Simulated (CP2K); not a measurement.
## RuSi: 6 runs along one coordinate

System: RuSi (Pm-3m, 2 atoms in the cell).
Method: Kohn-Sham DFT of a periodic cell, r2SCAN, GTH-SCAN with UZH-TZVP basis, no spin polarisation (CP2K 2026.2).

The 6 runs differ only in the geometry, by an even scaling of the cell at fixed fractional positions. The structure derives from a Materials Project entry.

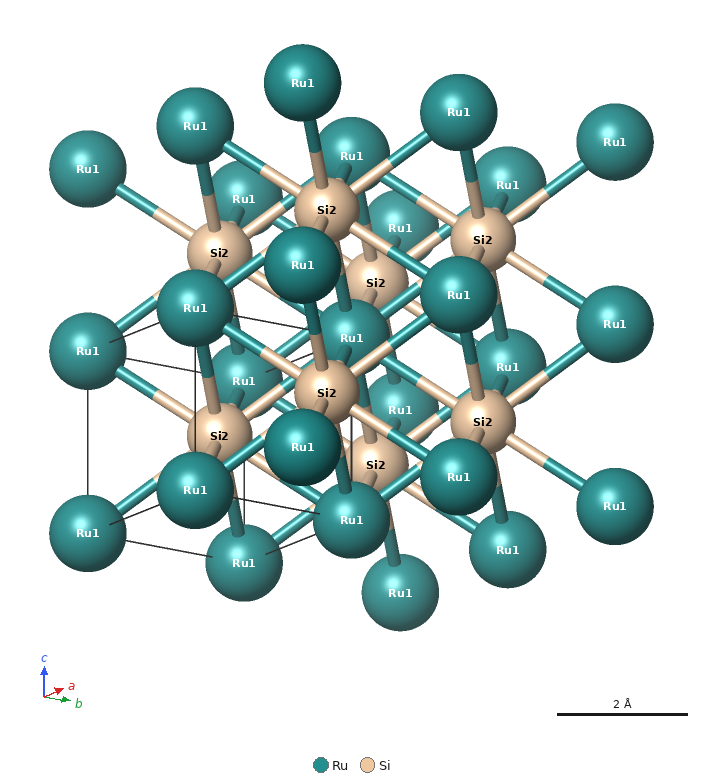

Figure 1. The structure of run 4 (ball-and-stick view of the cell of the calculation, repeated 2 × 2 × 2, seen at an oblique angle; atoms are numbered from 1 in the order of the input). An atom can appear more than once, as a periodic image.

**Input of run 4**
```
&GLOBAL
  PROJECT siru_eos
  RUN_TYPE ENERGY_FORCE
  PRINT_LEVEL LOW
&END GLOBAL
&FORCE_EVAL
  METHOD QS
  STRESS_TENSOR ANALYTICAL
  &DFT
    BASIS_SET_FILE_NAME BASIS_MOLOPT_UZH
    POTENTIAL_FILE_NAME POTENTIAL_UZH
    WFN_RESTART_FILE_NAME previous-RESTART.kp
    &MGRID
      CUTOFF 675
      REL_CUTOFF 60
      NGRIDS 5
    &END MGRID
    &QS
      METHOD GPW
      EPS_DEFAULT 1.0E-10
    &END QS
    &KPOINTS
      SCHEME MONKHORST-PACK 9 9 9
      GAMMA_CENTERED T
      SYMMETRY T
      SYMMETRY_BACKEND SPGLIB
    &END KPOINTS
    &SCF
      SCF_GUESS RESTART
      EPS_SCF 1.0E-6
      MAX_SCF 100
      ADDED_MOS 13
      CHOLESKY OFF
      EPS_EIGVAL 1.0E-7
      &DIAGONALIZATION ON
        ALGORITHM STANDARD
      &END DIAGONALIZATION
      &MIXING ON
        METHOD BROYDEN_MIXING
        ALPHA 0.4
        BETA 1.5
        NBUFFER 8
      &END MIXING
      &SMEAR ON
        METHOD FERMI_DIRAC
        ELECTRONIC_TEMPERATURE [K] 580.226
      &END SMEAR
    &END SCF
    &XC
      &XC_FUNCTIONAL
        &MGGA_X_R2SCAN
        &END MGGA_X_R2SCAN
        &MGGA_C_R2SCAN
        &END MGGA_C_R2SCAN
      &END XC_FUNCTIONAL
    &END XC
    &PRINT
      &KPOINTS ON
      &END KPOINTS
      &MULLIKEN ON
      &END MULLIKEN
      &MO ON
        ENERGIES T
        OCCUPATION_NUMBERS T
        &EACH
          QS_SCF 0
        &END EACH
        ADD_LAST NUMERIC
      &END MO
    &END PRINT
  &END DFT
  &SUBSYS
    &CELL
      A 2.9354367128 0.0000000000 0.0000000000
      B 0.0000000000 2.9354367128 0.0000000000
      C 0.0000000000 0.0000000000 2.9354367128
      PERIODIC XYZ
    &END CELL
    &COORD
      SCALED
      Ru  0.0000000000 0.0000000000 0.0000000000
      Si  0.5000000000 0.5000000000 0.5000000000
    &END COORD
    &KIND Ru
      BASIS_SET TZVP-MOLOPT-SCAN-GTH-q16
      POTENTIAL GTH-SCAN-q16
    &END KIND
    &KIND Si
      BASIS_SET TZVP-MOLOPT-SCAN-GTH-q4
      POTENTIAL GTH-SCAN-q4
    &END KIND
    &PRINT
      &ATOMIC_COORDINATES ON
      &END ATOMIC_COORDINATES
      &CELL ON
      &END CELL
    &END PRINT
  &END SUBSYS
  &PRINT
    &FORCES ON
    &END FORCES
    &STRESS_TENSOR ON
    &END STRESS_TENSOR
  &END PRINT
&END FORCE_EVAL
```

Command:
```bash
OMP_NUM_THREADS=1 cp2k.psmp -i siru_eos.inp -o siru_eos.out
```

Run 5 differs from it as follows:
```diff
-      A 2.9354367128 0.0000000000 0.0000000000
-      B 0.0000000000 2.9354367128 0.0000000000
-      C 0.0000000000 0.0000000000 2.9354367128
+      A 2.9544985242 0.0000000000 0.0000000000
+      B 0.0000000000 2.9544985242 0.0000000000
+      C 0.0000000000 0.0000000000 2.9544985242
```

**Results, with one run withheld**

| run | volume per atom (Å³) | free energy per atom, from the lowest run given (meV) | pressure (GPa) |
| --- | --- | --- | --- |
| 1 | 11.655 | 99.19 | 31.56 |
| 2 | 11.903 | 57.00 | 23.10 |
| 3 | 12.151 | 27.23 | 15.50 |
| 4 | 12.647 | 0.00 | 2.55 |
| 5 | 12.895 | ? | ? |
| 6 | 13.143 | 8.00 | −7.66 |

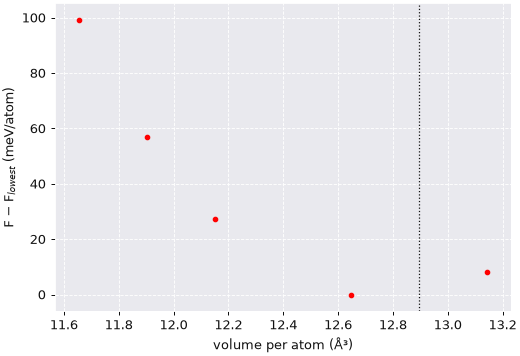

Figure 2. Free energy per atom of the runs given; the dotted line marks run 5.

Estimate the energy of run 5 from the others.

A cubic polynomial in V^(−2/3) (the Birch–Murnaghan form), fitted to the 5 runs given, misses them by at most 0.03 meV per atom. With x = V^(−2/3) − 0.18787 Å⁻², it reads F = 16.257 + 7235.1 x + 7.6854e+05 x² + 2.1188e+06 x³ (meV per atom). At run 5 it gives 0.09 meV per atom, and the run itself gives −0.13. The slope of the fit gives a pressure −dF/dV of −2.69 GPa there, and the run prints −2.75 GPa. The two needn't agree exactly: the fit is approximate, and the printed stress carries an error of its own. The fit has its minimum at 12.767 Å³ per atom, where V d²F/dV² gives 276 GPa: the bulk modulus at this level, since symmetry fixes the shape and the positions.

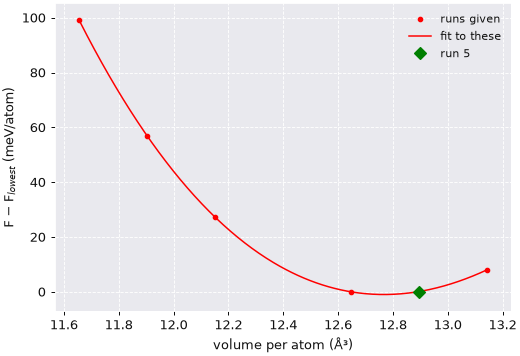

Figure 3. The fit and the withheld run.

**Some lines of the output (run 5)**
```
[...]
 CELL| Volume [angstrom^3]:                                            25.789999
 CELL_REF| Volume [angstrom^3]:                                        25.789999
                        Smear method:                                FERMI_DIRAC
  Step     Update method      Time    Convergence         Total energy    Change
  Fermi energy:                                                 0.58405077994470
  Total energy:                                               -96.38916323951680
  Total energy (extrapolated to T->0):                        -96.38911562781171
 MO| E(Fermi):            0.584051 a.u.         15.892830 eV
 MO| Band gap:            0.101133 a.u.          2.751976 eV
 MO| Band gap:            0.126259 a.u.          3.435670 eV
 MO| Band gap:            0.116665 a.u.          3.174624 eV
 MO| Band gap:            0.116275 a.u.          3.163999 eV
 MO| Band gap:            0.116860 a.u.          3.179922 eV
```

Timing: 6 timed runs behind this (r2SCAN single point; inputs of 2 atoms) took 2.6 to 3.1 min of wall time each (median 2.9 min), on one thread of Intel Xeon Platinum 8259CL (Skylake/Cascade Lake). The hosts were shared with other jobs.
